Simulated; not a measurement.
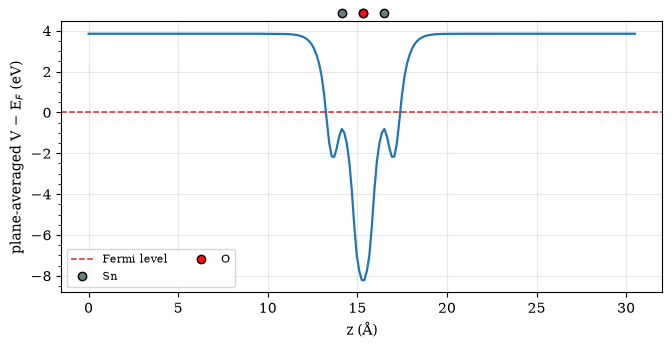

SnO (slab). Plane average of the electrostatic potential energy of an electron across the slab. Circles mark the heights of the atoms.

Changed on purpose from its base cell (biaxial strain +0.020, atoms relaxed).

The calculation used an electronic-structure code, DFT PBE+D3(BJ), scalar-relativistic, plane waves, PAW.

Core electrons are frozen (PAW), and the valence fields are smoothed inside the atomic spheres.

Q: How far above the Fermi level of the calculation is the vacuum level?

A: 3.9 eV. The slab has a gap, so where the Fermi level lies in it, or at its edge, is a convention, and this isn't a work function in the metallic sense.

Q: What are the slab's thickness and the vacuum gap?

A: The outermost nuclei are 2.3 Å apart, in 3 atomic planes; the rest of the cell's height, 28.3 Å, is vacuum.

Cost: the PBE+D3(BJ) relaxation behind this (4 atoms in its input) needed 14 s (wall time) on 2 threads of Intel Xeon 6975P-C (Granite Rapids), with a peak memory of 0.7 GiB. The host was shared, so the time is rough. The program was a development build.
